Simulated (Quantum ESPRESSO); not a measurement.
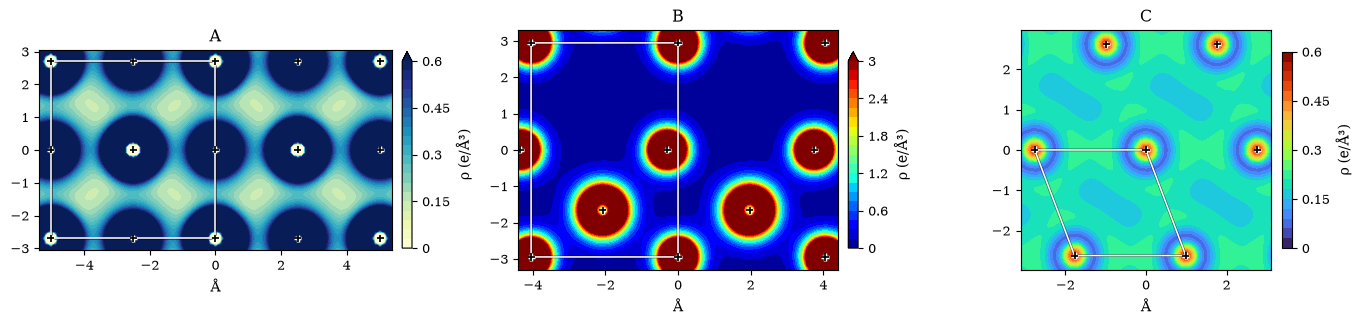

The valence electron density of 3 systems, each on a plane through atoms (crosses mark nuclei in the plane).

Method: Quantum ESPRESSO 7.5, Kohn-Sham DFT of a periodic cell, PBE, SSSP 1.3 efficiency PBE.

System 1: Al, the (100) plane of the conventional cell. Space group P-1; a cell that goes back to a database of computed crystals (as listed there, or changed since), not necessarily the ambient phase; computed pressure about 5 GPa in this cell.

```yaml
crystal:
  lattice:
    - [1.47948, -1.59764, 1.50228]
    - [-1.51803, -1.69548, -1.56156]
    - [1.61445, 1.63620, -1.59870]
  atoms:
    - { symbol: Al, position: [0.00000, 0.00000, 0.00000] }
```

System 2: ZrCu, the (100) plane of the conventional cell. Space group Fmmm; a generated structure, not necessarily the stable one; computed pressure about 21 GPa in this cell.

```
Zr Cu
1.0
     4.94616    0.00000    0.00000
     0.00000    5.02184    0.00000
     0.00000    0.00000    5.39848
Zr Cu
4 4
Direct
  0.50000 0.00000 0.00000
  0.00000 0.50000 0.00000
  0.00000 0.00000 0.50000
  0.50000 0.50000 0.50000
  0.00000 0.00000 0.00000
  0.50000 0.50000 0.00000
  0.50000 0.00000 0.50000
  0.00000 0.50000 0.50000
```

System 3: PbF$_{2}$, the (101) plane of the conventional cell. Space group P1; not relaxed (largest force 1.3 eV/Å); computed pressure about 11 GPa in this cell.

```xyz
3
Lattice="0.0065 2.7768 -2.9066 -2.9354 -2.7841 -0.0007 -0.0709 2.8557 2.9854" Properties=species:S:1:pos:R:3 pbc="T T T"
Pb   -2.9224   -0.1063   -2.7807
F    -1.5555    1.3132   -1.4927
F    -1.4507    1.6343    1.4441
```

Which map belongs to which system?

Answer. Panel A is system 2, ZrCu: the plane holds Zr and Cu. Zr–Cu (2.70 Å): ρ is about 0.28 e/Å³ halfway. Panel B is system 3, PbF$_{2}$: the plane holds Pb and F. Pb–F (2.35 Å): ρ at the midpoint is about 0.39 e/Å³. Panel C is system 1, Al: the plane holds Al. Al–Al (2.76 Å): ρ at the midpoint is about 0.21 e/Å³.

Time and hardware: 3 timed runs behind this (PBE single point) took 31 s to 5.5 min of wall time each, on one thread of various AMD EPYC and Intel Xeon processors. The hosts were shared with other jobs.
